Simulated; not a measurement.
```
Y Co
1.0
     4.94200    0.00000    0.00000
    -2.47100    4.27990    0.00000
     0.00000    0.00000    3.97600
Y Co
1 5
Direct
  0.00000 0.00000 0.00000
  0.33333 0.66667 0.00000
  0.66667 0.33333 0.00000
  0.50000 0.00000 0.50000
  0.50000 0.50000 0.50000
  0.00000 0.50000 0.50000
```

Space group P6/mmm; computed pressure about −9 GPa in this cell; spin-polarised.

Computed with DFT PBEsol, scalar-relativistic, plane waves, PAW.

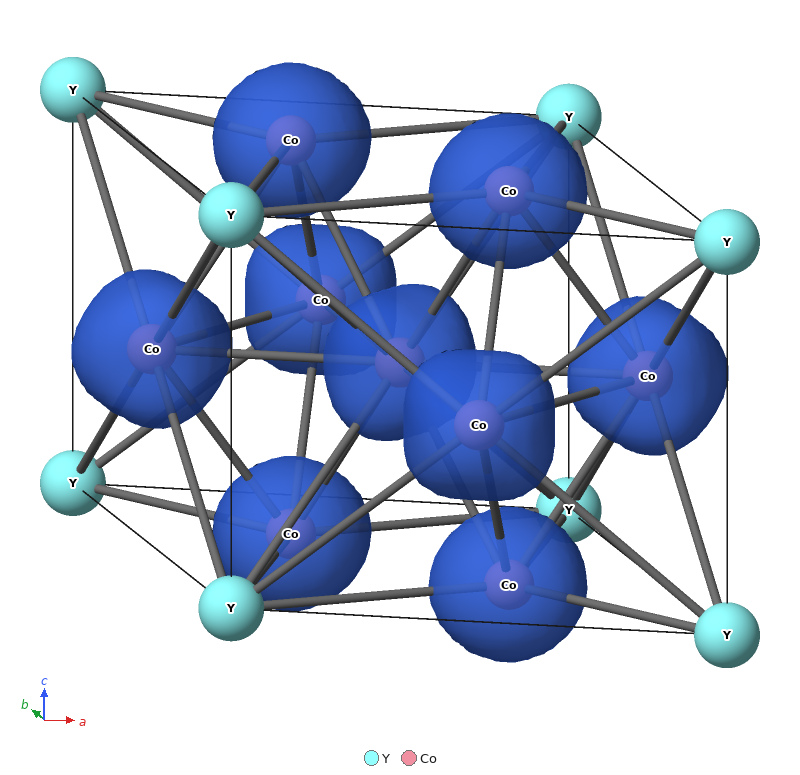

YCo₅. Isosurfaces of the magnetisation density (up minus down) at +0.15 (blue) and −0.15 e/Å³ (red), seen slightly off an axis. Sticks mark near contacts.

The density is the valence pseudo-density of a PAW calculation; it isn't the true density close to the nuclei.

Which atoms carry the moments, and with what signs?

The largest spin moments sit on Co: +1.6 μB (×5) in one cell of 6 atoms, with smaller moments on other sites: Y (up to −0.18 μB): parallel main moments in this solution. The cell of the calculation (6 atoms) carries 7.2 μB of net spin moment. Only one sign reaches the isovalue.

Timing: a run of the PBEsol single point behind this (6 atoms in its input) needed 34 s of wall time on 2 threads of Intel Xeon 6975P-C (Granite Rapids), with a peak memory of 1.1 GiB. The host was shared, and the program was a development build.
